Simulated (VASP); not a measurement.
# Band-structure calculation, with input and output: BN (part 3 of 3)

The same run, continued: BN (2 atoms in the cell); DFT, PBE, plane waves, PAW (VASP 6.6.1); cutoff 520 eV, 12×12×12 k-mesh, Fermi–Dirac smearing of 0.02 eV. The structure derives from a Materials Project entry. The geometry comes from this level: r2scan-rvv10 (a point of a series of strains). It belongs to a series of runs on one base structure; here: uniaxial_x strain -0.3%.

Geometry of the input (Å; fractional positions):
```
2.4803  0.0028  -0.2445
-1.2305  2.1604  0.2445
-0.9220  -0.9088  3.3134
B  0.9909  0.9912  -0.0062
N  0.6572  0.3247  0.9930
```

## Parts of OUTCAR, continued
```
   0.16666667  0.00000000  0.41666667       0.001
   0.25000000 -0.00000000  0.41666667       0.001
   0.33333333 -0.00000000  0.41666667       0.001
   0.41666667 -0.00000000  0.41666667       0.001
   0.50000000  0.00000000  0.41666667       0.001
  -0.41666667 -0.00000000  0.41666667       0.001
  -0.33333333  0.00000000  0.41666667       0.001
  -0.25000000  0.00000000  0.41666667       0.001
  -0.16666667 -0.00000000  0.41666667       0.001
  -0.08333333 -0.00000000  0.41666667       0.001
  -0.00000000  0.08333333  0.41666667       0.001
   0.08333333  0.08333333  0.41666667       0.001
   0.16666667  0.08333333  0.41666667       0.001
   0.25000000  0.08333333  0.41666667       0.001
   0.33333333  0.08333333  0.41666667       0.001
   0.41666667  0.08333333  0.41666667       0.001
   0.50000000  0.08333333  0.41666667       0.001
  -0.41666667  0.08333333  0.41666667       0.001
  -0.33333333  0.08333333  0.41666667       0.001
  -0.25000000  0.08333333  0.41666667       0.001
  -0.16666667  0.08333333  0.41666667       0.001
  -0.08333333  0.08333333  0.41666667       0.001
  -0.00000000  0.16666667  0.41666667       0.001
   0.08333333  0.16666667  0.41666667       0.001
   0.16666667  0.16666667  0.41666667       0.001
   0.25000000  0.16666667  0.41666667       0.001
   0.33333333  0.16666667  0.41666667       0.001
   0.41666667  0.16666667  0.41666667       0.001
   0.50000000  0.16666667  0.41666667       0.001
  -0.41666667  0.16666667  0.41666667       0.001
  -0.33333333  0.16666667  0.41666667       0.001
  -0.25000000  0.16666667  0.41666667       0.001
  -0.16666667  0.16666667  0.41666667       0.001
  -0.08333333  0.16666667  0.41666667       0.001
   0.00000000  0.25000000  0.41666667       0.001
   0.08333333  0.25000000  0.41666667       0.001
   0.16666667  0.25000000  0.41666667       0.001
   0.25000000  0.25000000  0.41666667       0.001
   0.33333333  0.25000000  0.41666667       0.001
   0.41666667  0.25000000  0.41666667       0.001
   0.50000000  0.25000000  0.41666667       0.001
  -0.41666667  0.25000000  0.41666667       0.001
  -0.33333333  0.25000000  0.41666667       0.001
  -0.25000000  0.25000000  0.41666667       0.001
  -0.16666667  0.25000000  0.41666667       0.001
  -0.08333333  0.25000000  0.41666667       0.001
   0.00000000  0.33333333  0.41666667       0.001
   0.08333333  0.33333333  0.41666667       0.001
   0.16666667  0.33333333  0.41666667       0.001
   0.25000000  0.33333333  0.41666667       0.001
   0.33333333  0.33333333  0.41666667       0.001
   0.41666667  0.33333333  0.41666667       0.001
   0.50000000  0.33333333  0.41666667       0.001
  -0.41666667  0.33333333  0.41666667       0.001
  -0.33333333  0.33333333  0.41666667       0.001
  -0.25000000  0.33333333  0.41666667       0.001
  -0.16666667  0.33333333  0.41666667       0.001
  -0.08333333  0.33333333  0.41666667       0.001
   0.00000000  0.41666667  0.41666667       0.001
   0.08333333  0.41666667  0.41666667       0.001
   0.16666667  0.41666667  0.41666667       0.001
   0.25000000  0.41666667  0.41666667       0.001
   0.33333333  0.41666667  0.41666667       0.001
   0.41666667  0.41666667  0.41666667       0.001
   0.50000000  0.41666667  0.41666667       0.001
  -0.41666667  0.41666667  0.41666667       0.001
  -0.33333333  0.41666667  0.41666667       0.001
  -0.25000000  0.41666667  0.41666667       0.001
  -0.16666667  0.41666667  0.41666667       0.001
  -0.08333333  0.41666667  0.41666667       0.001
   0.00000000  0.50000000  0.41666667       0.001
   0.08333333  0.50000000  0.41666667       0.001
   0.16666667  0.50000000  0.41666667       0.001
   0.25000000  0.50000000  0.41666667       0.001
   0.33333333  0.50000000  0.41666667       0.001
   0.41666667  0.50000000  0.41666667       0.001
   0.50000000  0.50000000  0.41666667       0.001
  -0.41666667  0.50000000  0.41666667       0.001
  -0.33333333  0.50000000  0.41666667       0.001
  -0.25000000  0.50000000  0.41666667       0.001
  -0.16666667  0.50000000  0.41666667       0.001
  -0.08333333  0.50000000  0.41666667       0.001
  -0.00000000 -0.41666667  0.41666667       0.001
   0.08333333 -0.41666667  0.41666667       0.001
   0.16666667 -0.41666667  0.41666667       0.001
   0.25000000 -0.41666667  0.41666667       0.001
   0.33333333 -0.41666667  0.41666667       0.001
   0.41666667 -0.41666667  0.41666667       0.001
   0.50000000 -0.41666667  0.41666667       0.001
  -0.41666667 -0.41666667  0.41666667       0.001
  -0.33333333 -0.41666667  0.41666667       0.001
  -0.25000000 -0.41666667  0.41666667       0.001
  -0.16666667 -0.41666667  0.41666667       0.001
  -0.08333333 -0.41666667  0.41666667       0.001
  -0.00000000 -0.33333333  0.41666667       0.001
   0.08333333 -0.33333333  0.41666667       0.001
   0.16666667 -0.33333333  0.41666667       0.001
   0.25000000 -0.33333333  0.41666667       0.001
   0.33333333 -0.33333333  0.41666667       0.001
   0.41666667 -0.33333333  0.41666667       0.001
   0.50000000 -0.33333333  0.41666667       0.001
  -0.41666667 -0.33333333  0.41666667       0.001
  -0.33333333 -0.33333333  0.41666667       0.001
  -0.25000000 -0.33333333  0.41666667       0.001
  -0.16666667 -0.33333333  0.41666667       0.001
  -0.08333333 -0.33333333  0.41666667       0.001
   0.00000000 -0.25000000  0.41666667       0.001
   0.08333333 -0.25000000  0.41666667       0.001
   0.16666667 -0.25000000  0.41666667       0.001
   0.25000000 -0.25000000  0.41666667       0.001
   0.33333333 -0.25000000  0.41666667       0.001
   0.41666667 -0.25000000  0.41666667       0.001
   0.50000000 -0.25000000  0.41666667       0.001
  -0.41666667 -0.25000000  0.41666667       0.001
  -0.33333333 -0.25000000  0.41666667       0.001
  -0.25000000 -0.25000000  0.41666667       0.001
  -0.16666667 -0.25000000  0.41666667       0.001
  -0.08333333 -0.25000000  0.41666667       0.001
   0.00000000 -0.16666667  0.41666667       0.001
   0.08333333 -0.16666667  0.41666667       0.001
   0.16666667 -0.16666667  0.41666667       0.001
   0.25000000 -0.16666667  0.41666667       0.001
   0.33333333 -0.16666667  0.41666667       0.001
   0.41666667 -0.16666667  0.41666667       0.001
   0.50000000 -0.16666667  0.41666667       0.001
  -0.41666667 -0.16666667  0.41666667       0.001
  -0.33333333 -0.16666667  0.41666667       0.001
  -0.25000000 -0.16666667  0.41666667       0.001
  -0.16666667 -0.16666667  0.41666667       0.001
  -0.08333333 -0.16666667  0.41666667       0.001
  -0.00000000 -0.08333333  0.41666667       0.001
   0.08333333 -0.08333333  0.41666667       0.001
   0.16666667 -0.08333333  0.41666667       0.001
   0.25000000 -0.08333333  0.41666667       0.001
   0.33333333 -0.08333333  0.41666667       0.001
   0.41666667 -0.08333333  0.41666667       0.001
   0.50000000 -0.08333333  0.41666667       0.001
  -0.41666667 -0.08333333  0.41666667       0.001
  -0.33333333 -0.08333333  0.41666667       0.001
  -0.25000000 -0.08333333  0.41666667       0.001
  -0.16666667 -0.08333333  0.41666667       0.001
  -0.08333333 -0.08333333  0.41666667       0.001
  -0.00000000  0.00000000  0.50000000       0.001
   0.08333333 -0.00000000  0.50000000       0.001
   0.16666667  0.00000000  0.50000000       0.001
   0.25000000  0.00000000  0.50000000       0.001
   0.33333333 -0.00000000  0.50000000       0.001
   0.41666667 -0.00000000  0.50000000       0.001
   0.50000000 -0.00000000  0.50000000       0.001
   0.00000000  0.08333333  0.50000000       0.001
   0.08333333  0.08333333  0.50000000       0.001
   0.16666667  0.08333333  0.50000000       0.001
   0.25000000  0.08333333  0.50000000       0.001
   0.33333333  0.08333333  0.50000000       0.001
   0.41666667  0.08333333  0.50000000       0.001
   0.50000000  0.08333333  0.50000000       0.001
  -0.41666667  0.08333333  0.50000000       0.001
  -0.33333333  0.08333333  0.50000000       0.001
  -0.25000000  0.08333333  0.50000000       0.001
  -0.16666667  0.08333333  0.50000000       0.001
  -0.08333333  0.08333333  0.50000000       0.001
  -0.00000000  0.16666667  0.50000000       0.001
   0.08333333  0.16666667  0.50000000       0.001
   0.16666667  0.16666667  0.50000000       0.001
   0.25000000  0.16666667  0.50000000       0.001
   0.33333333  0.16666667  0.50000000       0.001
   0.41666667  0.16666667  0.50000000       0.001
   0.50000000  0.16666667  0.50000000       0.001
  -0.41666667  0.16666667  0.50000000       0.001
  -0.33333333  0.16666667  0.50000000       0.001
  -0.25000000  0.16666667  0.50000000       0.001
  -0.16666667  0.16666667  0.50000000       0.001
  -0.08333333  0.16666667  0.50000000       0.001
   0.00000000  0.25000000  0.50000000       0.001
   0.08333333  0.25000000  0.50000000       0.001
   0.16666667  0.25000000  0.50000000       0.001
   0.25000000  0.25000000  0.50000000       0.001
   0.33333333  0.25000000  0.50000000       0.001
   0.41666667  0.25000000  0.50000000       0.001
   0.50000000  0.25000000  0.50000000       0.001
  -0.41666667  0.25000000  0.50000000       0.001
  -0.33333333  0.25000000  0.50000000       0.001
  -0.25000000  0.25000000  0.50000000       0.001
  -0.16666667  0.25000000  0.50000000       0.001
  -0.08333333  0.25000000  0.50000000       0.001
   0.00000000  0.33333333  0.50000000       0.001
   0.08333333  0.33333333  0.50000000       0.001
   0.16666667  0.33333333  0.50000000       0.001
   0.25000000  0.33333333  0.50000000       0.001
   0.33333333  0.33333333  0.50000000       0.001
   0.41666667  0.33333333  0.50000000       0.001
   0.50000000  0.33333333  0.50000000       0.001
  -0.41666667  0.33333333  0.50000000       0.001
  -0.33333333  0.33333333  0.50000000       0.001
  -0.25000000  0.33333333  0.50000000       0.001
  -0.16666667  0.33333333  0.50000000       0.001
  -0.08333333  0.33333333  0.50000000       0.001
   0.00000000  0.41666667  0.50000000       0.001
   0.08333333  0.41666667  0.50000000       0.001
   0.16666667  0.41666667  0.50000000       0.001
   0.25000000  0.41666667  0.50000000       0.001
   0.33333333  0.41666667  0.50000000       0.001
   0.41666667  0.41666667  0.50000000       0.001
   0.50000000  0.41666667  0.50000000       0.001
  -0.41666667  0.41666667  0.50000000       0.001
  -0.33333333  0.41666667  0.50000000       0.001
  -0.25000000  0.41666667  0.50000000       0.001
  -0.16666667  0.41666667  0.50000000       0.001
  -0.08333333  0.41666667  0.50000000       0.001
  -0.00000000  0.50000000  0.50000000       0.001
   0.08333333  0.50000000  0.50000000       0.001
   0.16666667  0.50000000  0.50000000       0.001
   0.25000000  0.50000000  0.50000000       0.001
   0.33333333  0.50000000  0.50000000       0.001
   0.41666667  0.50000000  0.50000000       0.001
   0.50000000  0.50000000  0.50000000       0.001

 E-fermi :   2.9911

 k-point     1 :       0.0000    0.0000    0.0000
  band No.  band energies     occupation
      1     -15.4023      2.00000
      2      -1.5522      2.00000
      3       1.1667      2.00000
      4       1.2041      2.00000
      5       7.8499      0.00000
      6      14.1893      0.00000
      7      14.2290      0.00000
      8      15.7473      0.00000
      9      17.5125      0.00000
     10      28.5776      0.00000
     11      31.3073      0.00000

 k-point     2 :       0.0833    0.0000    0.0000
  band No.  band energies     occupation
      1     -15.2553      2.00000
      2      -1.4754      2.00000
      3       0.6320      2.00000
      4       0.9102      2.00000
      5       8.2500      0.00000
      6      14.1271      0.00000
      7      14.7964      0.00000
      8      15.2736      0.00000
      9      17.9582      0.00000
     10      28.5185      0.00000
     11      28.9749      0.00000

 k-point     3 :       0.1667    0.0000    0.0000
  band No.  band energies     occupation
      1     -14.8241      2.00000
      2      -1.2427      2.00000
      3      -0.7495      2.00000
      4       0.2612      2.00000
      5       9.2711      0.00000
      6      13.6489      0.00000
      7      14.2797      0.00000
      8      16.4122      0.00000
      9      19.0391      0.00000
     10      25.4817      0.00000
     11      29.3501      0.00000

 k-point     4 :       0.2500   -0.0000    0.0000
  band No.  band energies     occupation
      1     -14.1425      2.00000
      2      -2.5635      2.00000
      3      -0.7216      2.00000
      4      -0.4903      2.00000
      5      10.2794      0.00000
      6      12.2543      0.00000
      7      14.0658      0.00000
      8      18.6860      0.00000
      9      20.3571      0.00000
     10      23.3717      0.00000
     11      28.6421      0.00000

 k-point     5 :       0.3333   -0.0000    0.0000
  band No.  band energies     occupation
      1     -13.2893      2.00000
      2      -4.3303      2.00000
      3      -1.1359      2.00000
      4      -0.0145      2.00000
      5       9.1803      0.00000
      6      12.2580      0.00000
      7      14.7029      0.00000
      8      21.1765      0.00000
      9      21.2627      0.00000
     10      22.5333      0.00000
     11      28.4500      0.00000

 [... the levels of 862 k-points are left out ...]

 k-point   868 :       0.5000    0.5000    0.5000
  band No.  band energies     occupation
      1     -12.0626      2.00000
      2      -6.3539      2.00000
      3      -1.7062      2.00000
      4       1.2221      2.00000
      5       6.6759      0.00000
      6      12.3898      0.00000
      7      17.0298      0.00000
      8      20.6382      0.00000
      9      23.4051      0.00000
     10      24.3437      0.00000
     11      28.9739      0.00000

  Total        0.9056072      0.6638762      0.3847617      0.0023802      0.0152908     -0.0523467
  in kB       82.6453161     60.5850550     35.1131865      0.2172141      1.3954361     -4.7771383
  external PRESSURE =      59.4478525 kB  Pullay stress =       0.0000000 kB

 POSITION                                       TOTAL-FORCE (eV/Angst)
 -----------------------------------------------------------------------------------
      0.32173      1.24098      3.29310         0.000656     -0.002115      0.006109
      0.31505     -0.19911      3.20882        -0.000656      0.002115     -0.006109
 -----------------------------------------------------------------------------------
    total drift:                               -0.000095     -0.000066      0.000008

  FREE ENERGIE OF THE ION-ELECTRON SYSTEM (eV)
  ---------------------------------------------------
  free  energy   TOTEN  =       -17.5656520997 eV

  energy  without entropy=      -17.5656520997  energy(sigma->0) =      -17.56565210
```

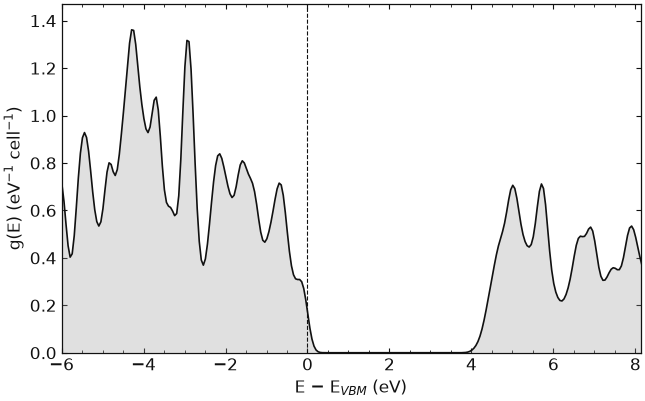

Fig. 1: Density of states (the curve is built from the levels of the k mesh with Gaussians 0.3 eV wide, which also blur the band edges), with energies from the valence-band top. There is a gap of 4.13 eV on the k-point mesh. Small ripples come from the finite k-point mesh.

## Key numbers

```csv
quantity,value
outcome,converged
space group (tolerance 0.01 Å),Cm (8)
electrons treated,8
free energy,−17.5657 eV
Fermi energy,2.991 eV
band gap,4.13 eV
pressure,5.94 GPa
largest force (length of the vector),0.006 eV/Å
wall time,2.2 min
peak memory,0.36 GiB
```

Hardware used: one MPI rank of Intel Xeon Platinum 8488C. The host was shared with other jobs.
